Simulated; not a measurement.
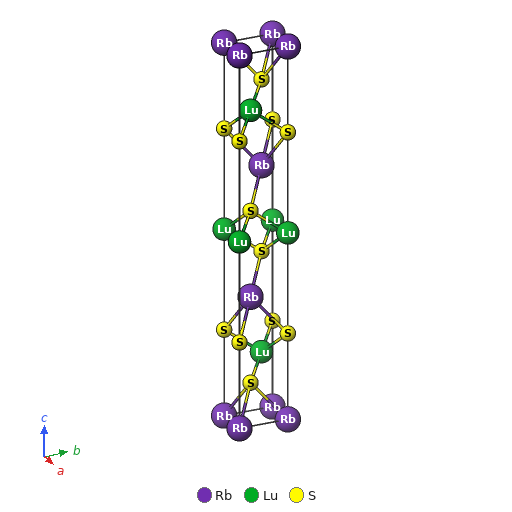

System: RbLuS₂, space group R-3m (No. 166). The picture shows the conventional cell.

The given structure:
```
Rb Lu S
1.0
     1.99550    1.15210    7.61267
    -1.99550    1.15210    7.61267
     0.00000   -2.30420    7.61267
Rb Lu S
1 1 2
Direct
  0.00000 0.00000 0.00000
  0.50000 0.50000 0.50000
  0.23030 0.23030 0.23030
  0.76970 0.76970 0.76970
```

Method: periodic Kohn-Sham DFT of a crystal at fixed atoms, scaled to the stated factor times the given cell; pressure positive in compression, energy less spherical unpolarised free atoms. Level: PBEsol.

method all-electron LAPW; relativity scalar; k mesh 9×9×9; occupations Fermi–Dirac; smearing width 0.01 eV; basis error target 1 (meV/atom); nucleus Gaussian.

V(given) is 26.25 Å³/atom.

What does the calculation give for the energy less free atoms and pressure against V/V(given)? The V/V(given) takes the values 0.94, 0.98, 1.00, 1.01, 1.04.

A third-order Birch–Murnaghan fit gives V0 = 25.26 Å³/atom, B0 = 58.2 GPa and B′ = 4.2. The energy less free atoms is −5.5111 eV/atom at V/V(given) 0.94 and −5.4874 eV/atom at 1.04; the lowest computed point is at V/V(given) 0.98 (−5.5121 eV/atom), and no other minimum shows among the points. The pressure falls from 1.418 GPa at V/V(given) 0.94 to −3.843 GPa at 1.04, and changes sign near 0.96.

| V/V(given) | energy less free atoms (eV/atom) | pressure (GPa) |
| --- | --- | --- |
| 0.94 | −5.5111 | 1.418 |
| 0.98 | −5.5121 | −1.029 |
| 1.00 | −5.5070 | −2.069 |
| 1.01 | −5.5032 | −2.549 |
| 1.04 | −5.4874 | −3.843 |

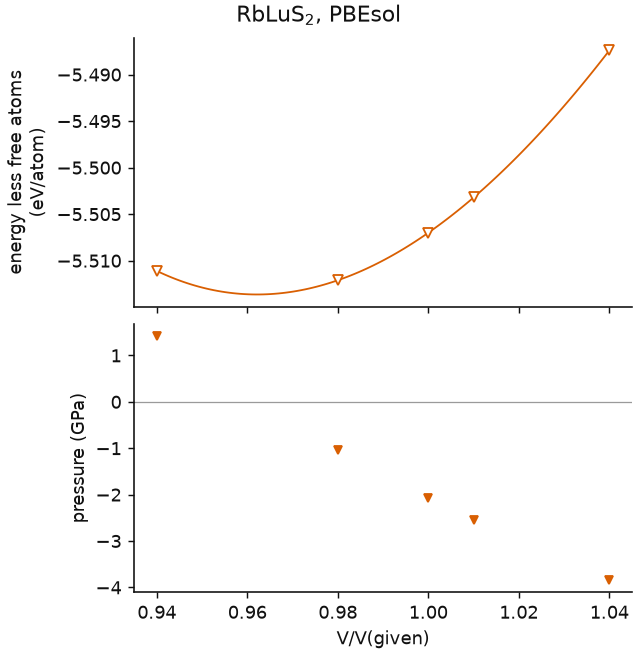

Caveats: no spin-orbit coupling on heavy atoms; the atomic fractions, and in a volume scan the shape, are frozen while scaling, which makes layered, chain and framework solids too stiff.

Run times: 5 timed runs behind this (inputs of 4 atoms) took 1.7 to 2.1 min of wall time each (median 1.7 min), on one thread of Arm Neoverse V2. Launch command: `dft run input.yaml --threads 1 --pin off --max-ram 4096MiB --backend cpu --events-out ev --progress --plain --runs-dir out`. The hosts were shared, and the program was a development build.
